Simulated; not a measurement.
**Geometry relaxation, with input and output: ZnO (part 3 of 3)**

ZnO (36 atoms in the cell); DFT PBE, scalar-relativistic, plane waves, PAW, no spin polarisation; cutoff 420 eV, 2×2×2 k-mesh, Gaussian smearing of 0.02 eV. The structure derives from a Materials Project entry. It belongs to a series of runs on one base structure; here: the perfect supercell shaken and relaxed.

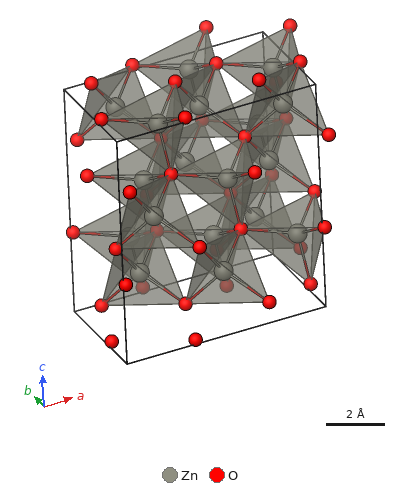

*The geometry at step 3 of the log (polyhedral view of the cell of the calculation, seen slightly off an axis; polyhedra are completed across the faces of the cell).*

## Trajectory as extended XYZ (Å, eV, eV/Å), 4 frames, from step=1 to step=4
```
36
Lattice="0.0000 5.6801 5.2932 -4.9191 -2.8400 5.2932 4.9191 -2.8400 5.2932" Properties=species:S:1:pos:R:3:forces:R:3 step=1 energy=-69962.48523
Zn   -0.0167   -1.9176    7.9051   -0.0496   1.0343   0.5771
Zn   -1.6829    0.9877    7.9250    0.7506  -0.5294   0.6011
Zn    3.2606   -1.9130    7.9725    0.1424   0.3972  -0.2149
Zn   -3.2970   -1.9128    7.9368   -0.0853   0.1674   0.2310
Zn    1.5934    0.9594    7.9053    0.6774  -0.5211   0.2627
Zn    1.6508    0.9163   13.2194   -0.1022   0.4047  -0.3216
Zn   -0.0219    3.8111    7.9832    0.6510  -0.2506  -0.3358
Zn    0.0026   -1.8897   13.2659   -0.1140  -0.2469  -0.3121
Zn   -1.6412    0.9513   13.1856    0.3977  -0.0129   0.6813
Zn   -1.6335   -0.9735    5.2855   -0.3969   0.3702   0.4526
Zn    1.7074   -0.8740   10.6220   -0.6225  -0.7392  -0.5680
Zn    1.6183   -0.9761    5.2547    0.5990   1.0015   0.7416
Zn    0.0290   -3.7227   10.5672   -0.3786  -0.6448   0.1187
Zn   -0.0384    1.8877    5.3406    0.5716   0.1203  -0.0744
Zn    0.0145    1.9634   10.5868   -0.1809  -0.8584   0.0556
Zn    3.3419    1.8527   10.5896   -0.5355   0.6196  -0.2318
Zn   -1.6337   -0.9800   10.6278    0.1879  -0.0202  -0.7027
Zn   -3.2795    1.9077   10.5823    0.2163  -0.2992   0.0637
O     0.0427   -1.9364    9.9126   -0.0529   0.9969   0.2852
O    -1.6497    0.9163    9.9587    0.3396   0.4886  -0.0014
O    -1.6076    0.9864    4.6859   -0.4071  -0.7680  -0.1621
O     1.5987    1.0097    4.6710    0.2213  -0.6135  -0.0498
O     1.6282    0.9162    9.9383    0.1533   0.8990   0.0332
O    -3.3006   -1.9249    4.5892    0.3939   0.2898   0.4335
O     0.0367   -1.8541    4.6824   -0.8848  -0.2846  -0.3482
O     0.0198    3.7651    4.6680    0.0006   0.1611  -0.1574
O     3.2260   -1.8531    4.6983    0.8082  -0.6748  -0.5130
O    -1.6767   -0.9152    7.3806    0.1895  -0.2068  -0.8946
O    -3.2421    1.8679    7.2767   -0.7787   0.5165   0.2492
O     1.6337   -0.9768    7.3445    0.0792   0.3627  -0.4138
O    -0.0090    1.8917    1.9730    0.0022   0.0478   0.3492
O     0.0307    1.8848    7.3211   -0.6991   0.5891   0.1368
O    -0.0064   -3.7080    7.3305    0.3238  -1.3996  -0.6145
O    -1.5706   -0.9363    2.0006   -0.6325  -0.2258   0.0972
O     3.2847    1.9285    7.2854    0.1526  -0.4944   0.5141
O     1.7050   -0.9686    1.9959   -0.9373   0.3235   0.0322
36
Lattice="0.0000 5.6801 5.2932 -4.9191 -2.8400 5.2932 4.9191 -2.8400 5.2932" Properties=species:S:1:pos:R:3:forces:R:3 step=2 energy=-69962.94126
Zn   -0.0026   -1.9149    7.9232   -0.0439   0.6331   0.3361
Zn   -1.6759    0.9667    7.9319    0.5003  -0.2632   0.3426
Zn    3.2571   -1.8970    7.9519    0.1598   0.1871  -0.0815
Zn   -3.2803   -1.8977    7.9482   -0.0630   0.0629   0.1347
Zn    1.6010    0.9592    7.9153    0.4881  -0.2897   0.1841
Zn    1.6385    0.9258   13.2405   -0.0297   0.2528  -0.2703
Zn   -0.0253    3.8084    7.9660    0.4619  -0.1779  -0.1840
Zn    0.0034   -1.9024   13.2594   -0.0428  -0.0725  -0.2155
Zn   -1.6452    0.9471   13.1905    0.2951   0.0034   0.4791
Zn   -1.6375   -0.9588    5.2900   -0.2168   0.2266   0.2692
Zn    1.6821   -0.8865   10.6052   -0.3778  -0.5317  -0.3149
Zn    1.6418   -0.9837    5.2569    0.2278   0.6870   0.5134
Zn    0.0179   -3.7273   10.5837   -0.2018  -0.5539   0.0407
Zn   -0.0216    1.8802    5.3200    0.3270   0.1252  -0.0260
Zn    0.0129    1.9387   10.5834   -0.1038  -0.4847   0.0466
Zn    3.3286    1.8778   10.5892   -0.3780   0.3471  -0.1299
Zn   -1.6361   -0.9606   10.6166    0.1225  -0.0137  -0.4200
Zn   -3.2769    1.9023   10.5951    0.0907  -0.1691   0.0212
O     0.0234   -1.9179    9.9353    0.0196   0.7157   0.0981
O    -1.6415    0.9383    9.9577    0.1834   0.2144  -0.0116
O    -1.6197    0.9743    4.6689   -0.2718  -0.4624  -0.0799
O     1.6204    0.9784    4.6738    0.1359  -0.3483  -0.0569
O     1.6391    0.9349    9.9454    0.0929   0.5815  -0.0400
O    -3.2909   -1.9145    4.6224    0.1995   0.2307   0.2858
O     0.0225   -1.8652    4.6737   -0.4952  -0.1671  -0.2229
O     0.0103    3.7777    4.6637    0.0890   0.0133  -0.0539
O     3.2554   -1.8692    4.6731    0.5505  -0.4042  -0.3144
O    -1.6539   -0.9289    7.3441    0.0944  -0.1063  -0.5045
O    -3.2536    1.8807    7.2832   -0.5014   0.2817   0.1834
O     1.6346   -0.9568    7.3251    0.0300   0.1825  -0.2977
O     0.0009    1.8869    1.9914   -0.0317   0.0399   0.2126
O     0.0185    1.8906    7.3155   -0.4755   0.3755   0.0608
O    -0.0013   -3.7341    7.3169    0.1887  -0.8546  -0.3441
O    -1.6020   -0.9400    2.0064   -0.4434  -0.0991   0.0488
O     3.2924    1.9121    7.2934    0.0216  -0.3116   0.3138
O     1.6802   -0.9536    2.0111   -0.6019   0.1499  -0.0032
36
Lattice="0.0000 5.6801 5.2932 -4.9191 -2.8400 5.2932 4.9191 -2.8400 5.2932" Properties=species:S:1:pos:R:3:forces:R:3 step=3 energy=-69963.25253
Zn    0.0038   -1.8909    7.9421   -0.0027   0.0198   0.0086
Zn   -1.6395    0.9517    7.9446    0.0149  -0.0016   0.0019
Zn    3.2814   -1.8877    7.9440    0.0039  -0.0068   0.0024
Zn   -3.2758   -1.8884    7.9464    0.0013  -0.0073  -0.0055
Zn    1.6404    0.9529    7.9417    0.0160  -0.0050   0.0127
Zn    1.6417    0.9505   13.2376    0.0015   0.0001  -0.0035
Zn    0.0003    3.7937    7.9430    0.0100  -0.0075   0.0138
Zn    0.0034   -1.8910   13.2386    0.0031   0.0041  -0.0014
Zn   -1.6369    0.9498   13.2366    0.0082   0.0047   0.0022
Zn   -1.6380   -0.9411    5.2991    0.0061  -0.0043  -0.0055
Zn    1.6416   -0.9381   10.5885    0.0112  -0.0137   0.0118
Zn    1.6446   -0.9444    5.2964   -0.0023   0.0103   0.0051
Zn    0.0044   -3.7792   10.5902    0.0039  -0.0183   0.0072
Zn    0.0026    1.8946    5.2982    0.0045   0.0169   0.0081
Zn    0.0039    1.8991   10.5887    0.0008   0.0033   0.0059
Zn    3.2853    1.8980   10.5894   -0.0032   0.0019   0.0080
Zn   -1.6358   -0.9417   10.5910    0.0035  -0.0007   0.0021
Zn   -3.2755    1.8980   10.5927    0.0018  -0.0002  -0.0028
O     0.0042   -1.8881    9.9501   -0.0055   0.0073  -0.0107
O    -1.6354    0.9515    9.9514   -0.0066  -0.0002  -0.0038
O    -1.6370    0.9517    4.6578   -0.0092   0.0012  -0.0050
O     1.6440    0.9511    4.6591   -0.0018  -0.0054  -0.0020
O     1.6446    0.9536    9.9500   -0.0057   0.0013  -0.0115
O    -3.2757   -1.8895    4.6571   -0.0047   0.0049   0.0041
O     0.0030   -1.8868    4.6581   -0.0047  -0.0039  -0.0104
O     0.0052    3.7899    4.6587   -0.0026  -0.0060  -0.0029
O     3.2852   -1.8885    4.6570   -0.0030  -0.0008  -0.0026
O    -1.6366   -0.9418    7.3050    0.0009  -0.0016   0.0033
O    -3.2771    1.8975    7.3033   -0.0070   0.0046  -0.0028
O     1.6430   -0.9409    7.3037   -0.0052  -0.0041  -0.0009
O     0.0037    1.8961    2.0112   -0.0013   0.0071  -0.0026
O     0.0021    1.8990    7.3062   -0.0125   0.0012  -0.0131
O     0.0031   -3.7817    7.3031   -0.0033  -0.0150  -0.0025
O    -1.6383   -0.9417    2.0106   -0.0019   0.0066  -0.0044
O     3.2840    1.8966    7.3048   -0.0068   0.0012  -0.0028
O     1.6429   -0.9426    2.0125   -0.0017   0.0057  -0.0002
36
Lattice="0.0000 5.6801 5.2932 -4.9191 -2.8400 5.2932 4.9191 -2.8400 5.2932" Properties=species:S:1:pos:R:3:forces:R:3 step=4 energy=-69963.25255
Zn    0.0038   -1.8909    7.9421   -0.0027   0.0194   0.0084
Zn   -1.6395    0.9517    7.9446    0.0149  -0.0015   0.0017
Zn    3.2814   -1.8877    7.9440    0.0037  -0.0069   0.0024
Zn   -3.2758   -1.8884    7.9464    0.0016  -0.0074  -0.0058
Zn    1.6404    0.9529    7.9417    0.0154  -0.0049   0.0126
Zn    1.6417    0.9505   13.2376    0.0016  -0.0001  -0.0034
Zn    0.0003    3.7937    7.9430    0.0098  -0.0075   0.0137
Zn    0.0034   -1.8910   13.2386    0.0032   0.0041  -0.0013
Zn   -1.6369    0.9498   13.2366    0.0079   0.0052   0.0017
Zn   -1.6380   -0.9411    5.2991    0.0062  -0.0043  -0.0055
Zn    1.6416   -0.9381   10.5885    0.0116  -0.0135   0.0120
Zn    1.6446   -0.9444    5.2964   -0.0023   0.0100   0.0049
Zn    0.0044   -3.7792   10.5902    0.0039  -0.0179   0.0072
Zn    0.0026    1.8946    5.2982    0.0043   0.0169   0.0083
Zn    0.0039    1.8991   10.5887    0.0007   0.0034   0.0061
Zn    3.2853    1.8980   10.5894   -0.0028   0.0017   0.0083
Zn   -1.6358   -0.9417   10.5910    0.0035  -0.0007   0.0023
Zn   -3.2755    1.8980   10.5927    0.0019  -0.0002  -0.0026
O     0.0042   -1.8881    9.9501   -0.0055   0.0072  -0.0109
O    -1.6354    0.9515    9.9514   -0.0065  -0.0004  -0.0037
O    -1.6370    0.9517    4.6578   -0.0093   0.0015  -0.0051
O     1.6440    0.9511    4.6591   -0.0017  -0.0055  -0.0020
O     1.6446    0.9536    9.9500   -0.0058   0.0010  -0.0116
O    -3.2757   -1.8895    4.6571   -0.0051   0.0049   0.0042
O     0.0030   -1.8868    4.6581   -0.0043  -0.0038  -0.0102
O     0.0052    3.7899    4.6587   -0.0026  -0.0060  -0.0029
O     3.2852   -1.8885    4.6570   -0.0029  -0.0005  -0.0026
O    -1.6366   -0.9418    7.3050    0.0010  -0.0017   0.0039
O    -3.2771    1.8975    7.3033   -0.0069   0.0045  -0.0032
O     1.6430   -0.9409    7.3037   -0.0054  -0.0043  -0.0010
O     0.0037    1.8961    2.0112   -0.0012   0.0070  -0.0029
O     0.0021    1.8990    7.3062   -0.0125   0.0011  -0.0132
O     0.0031   -3.7817    7.3031   -0.0036  -0.0147  -0.0022
O    -1.6383   -0.9417    2.0106   -0.0019   0.0067  -0.0047
O     3.2840    1.8966    7.3048   -0.0070   0.0014  -0.0030
O     1.6429   -0.9426    2.0125   -0.0014   0.0058   0.0000
```

The run was set up as follows.

## The input
```yaml
crystal:
  lattice:
    - [1.0e-10, 5.6800657899, 5.2931776442]
    - [-4.9190812692, -2.8400328949, 5.2931776442]
    - [4.9190812692, -2.840032895, 5.2931776442]
  atoms:
    - { symbol: Zn, position: [0.272748604, 0.6120534394, 0.6086525413] }
    - { symbol: Zn, position: [0.6149923671, 0.6121743093, 0.2700473138] }
    - { symbol: Zn, position: [0.2775291415, 0.2828949135, 0.9457509625] }
    - { symbol: Zn, position: [0.2753133091, 0.9471880827, 0.2769466095] }
    - { symbol: Zn, position: [0.6104307104, 0.279570298, 0.6034867275] }
    - { symbol: Zn, position: [0.9400220315, 0.6109074796, 0.9465036797] }
    - { symbol: Zn, position: [0.9500462591, 0.2813130844, 0.2768532539] }
    - { symbol: Zn, position: [0.6136197226, 0.946041073, 0.9465681281] }
    - { symbol: Zn, position: [0.9420029289, 0.9413449692, 0.6077079406] }
    - { symbol: Zn, position: [0.2185880071, 0.5560228065, 0.2239403934] }
    - { symbol: Zn, position: [0.5663315568, 0.5466598137, 0.8937505595] }
    - { symbol: Zn, position: [0.2163522287, 0.2237037834, 0.5526813631] }
    - { symbol: Zn, position: [0.2285348004, 0.8809791375, 0.8868753361] }
    - { symbol: Zn, position: [0.5578724883, 0.2294478327, 0.2216356557] }
    - { symbol: Zn, position: [0.8971446389, 0.5500023603, 0.5529432753] }
    - { symbol: Zn, position: [0.8843219023, 0.2184558928, 0.897826919] }
    - { symbol: Zn, position: [0.5542498189, 0.892848435, 0.5607306937] }
    - { symbol: Zn, position: [0.8903158865, 0.88781253, 0.22111287] }
    - { symbol: O, position: [0.3969638287, 0.7335420303, 0.7422123027] }
    - { symbol: O, position: [0.7346805676, 0.7410497465, 0.4056907848] }
    - { symbol: O, position: [0.4108647119, 0.4006063627, 0.0737993376] }
    - { symbol: O, position: [0.4126549159, 0.0724009325, 0.3973946919] }
    - { symbol: O, position: [0.7333860191, 0.4065904564, 0.7375899059] }
    - { symbol: O, position: [0.0630760636, 0.737453655, 0.0664649844] }
    - { symbol: O, position: [0.0772632753, 0.3999512287, 0.4074046231] }
    - { symbol: O, position: [0.735870122, 0.0710006543, 0.0750253607] }
    - { symbol: O, position: [0.0783716197, 0.0767147937, 0.7325343239] }
    - { symbol: O, position: [0.3573719853, 0.6889222337, 0.3480671485] }
    - { symbol: O, position: [0.6774844129, 0.6781755725, 0.0190801428] }
    - { symbol: O, position: [0.3478715281, 0.3537761002, 0.6858961331] }
    - { symbol: O, position: [0.3462787364, 0.0141407547, 0.0123195502] }
    - { symbol: O, position: [0.6822549485, 0.3473186904, 0.3535523532] }
    - { symbol: O, position: [0.0264310138, 0.6798834724, 0.6785855007] }
    - { symbol: O, position: [0.01609965, 0.3405803724, 0.0212859874] }
    - { symbol: O, position: [0.68513557, 0.0117427777, 0.6794879068] }
    - { symbol: O, position: [0.0120053918, 0.0092314052, 0.3558429657] }
basis:
  ecutwfc: 420
  xc_grid: 2
kpoints:
  mp_grid: { grid: [2, 2, 2], shift: [0.5, 0.5, 0.5] }
hamiltonian:
  xc: pbe
scf:
  occupations: { method: gaussian, width: 0.02 }
output:
  forces: true
  stress: false
  eigenvalues: true
relax:
  adjacent_minimum: "off"
  f_tol: 0.03
  max_steps: 25
```

Launch command:
```bash
dft run input.yaml --threads 8 --pin off --max-ram 16384MiB --backend cpu --events-out ev --progress --plain --runs-dir out
```

## Results in brief

| quantity | value |
| --- | --- |
| outcome | converged |
| space group (tolerance 0.01 Å) | P1 (1) → P6₃mc (186) |
| electrons treated | 324 |
| free energy | −69963.2526 eV |
| Fermi energy | 7.593 eV |
| gap on the k-point mesh | 1.98 eV |
| final volume | 443.69 Å³ |
| largest force (length of the vector) at the end | 0.021 eV/Å |
| final cell | a = 7.764 Å, b = 7.764 Å, c = 7.764 Å, α = 78.63°, β = 78.63°, γ = 78.63° |
| hardware | 8 threads of Arm Neoverse V1, 24 GiB of memory available, shared host |
| wall time | 47 s (CPU time 6.2 min) |
| peak memory | 1.9 GiB |
